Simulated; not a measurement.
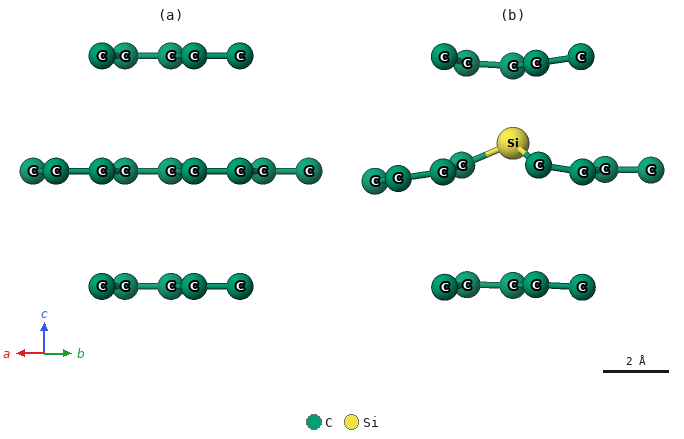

Left: perfect C. Right: the same region with one point defect, after relaxing the atoms in a supercell of 18 sites. The picture is a ball-and-stick view of the atoms within 4.4 Å of one point, in a slice 4.2 Å thick across the line of sight, seen along [110].

All numbers below come from DFT PBE+D3(BJ), scalar-relativistic, plane waves, PAW. (plane-wave cutoff 420 eV; k-point mesh 1 × 1 × 1; occupations gaussian; smearing width 0.1 eV; no spin polarisation) The cell is small and the k-mesh coarse, so the numbers are rough. The axes drawn are those of the host's conventional cell.

Q: Which defect is it?

A: A carbon atom is replaced by silicon.

The charge state of the cell is 0.

Q: What does the relaxation do around it?

A: In the host the C atom has 3 C at 1.42 Å; the Si atom ends with 3 C at 1.72 Å. Of the host's atoms, a carbon atom moves furthest from its site, by 0.29 Å. The Si atom itself moves about 0.89 Å from where it was put, the exact value depending on how a shift of the host is counted. Relaxing the atoms from the host's sites lowers the energy by 6.99 eV. At a tolerance of 0.02 Å the relaxed supercell has space group R3m.

Limits of the set-up: the k-point mesh may be coarse for a cell with partly filled bands.

Wall times with 18 atoms in the input, where recorded: PBE+D3(BJ) single point, 0.48 s on 4 threads of Arm Neoverse V1; PBE+D3(BJ) relaxation, 6.7 s on 4 threads of Intel Xeon 6975P-C (Granite Rapids). The times give a sense of scale, and aren't a controlled comparison. The machines were shared with other jobs. The program was a development build.
